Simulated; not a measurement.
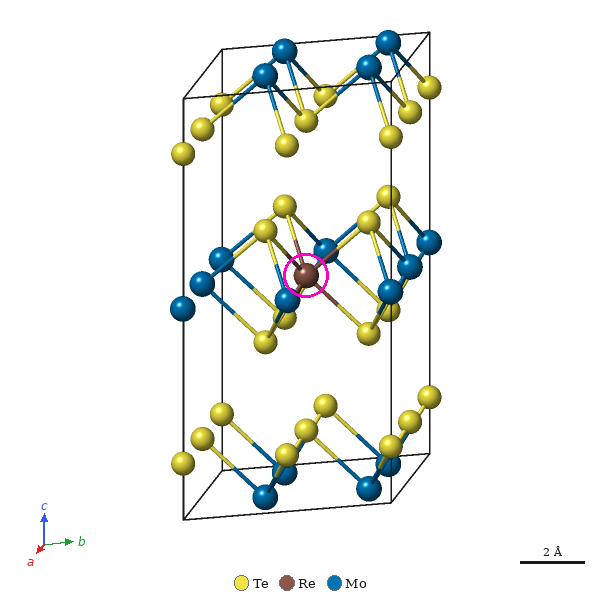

This ball-and-stick model is shown slightly off an axis. One supercell is framed, with atoms on its boundary repeated. The host is Te$_{2}$Mo, in a cell of 24 sites, and the cell carries a charge of +1. A ring marks the defect's site.

Question: What imperfection does the supercell contain?

Answer: Rhenium on a molybdenum site (a substitutional impurity). It is bonded to six Te in a trigonal prismatic arrangement at about 2.7 Å.

Level of theory and settings: unnamed code, DFT PBE+D3(BJ), scalar-relativistic, plane waves, PAW, a 420 eV plane-wave basis, k-grid 3×3×2, Gaussian smearing of 0.01 eV, collinear spins.

Question: Is the defect magnetic?

Answer: No net moment in this solution.

The atoms were relaxed in the host's cell with the program, DFT PBE+D3(BJ), scalar-relativistic, plane waves, PAW.

Time and hardware: the PBE+D3(BJ) relaxation behind this (24 atoms in its input) needed 2.3 min on 4 threads of Intel Xeon 6975P-C (Granite Rapids), with a peak memory of 3.6 GiB. The machine was shared, so the time is rough. The program was a development build.
